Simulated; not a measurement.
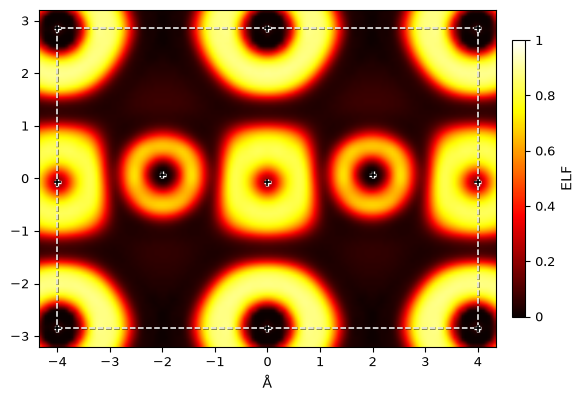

The electron localisation function on a plane through atoms (crosses mark nuclei in the plane).

Method: DFT, PAW plane waves, r2SCAN+U.

Candidates:
A. CaTiO3, a = 3.77 Å, b = 7.54 Å, c = 3.78 Å, α = 90.00°, β = 90.00°, γ = 90.69°. Space group Cmmm; computed pressure about 15 GPa in this cell; computed without spin polarisation; Hubbard U of 2.65 eV on Ti d only.
B. BaTiO3, a = 8.00 Å, b = 4.03 Å, c = 4.03 Å, α = 89.83°, β = 90.00°, γ = 90.00°. Space group Amm2; not relaxed (largest force 0.3 eV/Å); computed pressure about −2 GPa in this cell; computed without spin polarisation; Hubbard U of 1.11 eV on Ti d only.

Q: Which candidate gave the map?

A: Candidate B: BaTiO3 on the (011̄) plane of the calculation cell, which holds Ba, Ti and O. Ba–O (2.78 Å): the ELF is about 0.10 at the midpoint: a largely ionic contact. Ti–O (2.00 Å): the ELF peaks at about 0.80 in the valence shell of O, 0.6 Å from its nucleus, and is about 0.20 at the midpoint: no localised pair shows between them.

Of two timed runs behind this (inputs of 10 atoms), the shorter needed 36 s of wall time and the longer 2 min, on one thread (processor not recorded). The program was a development build.
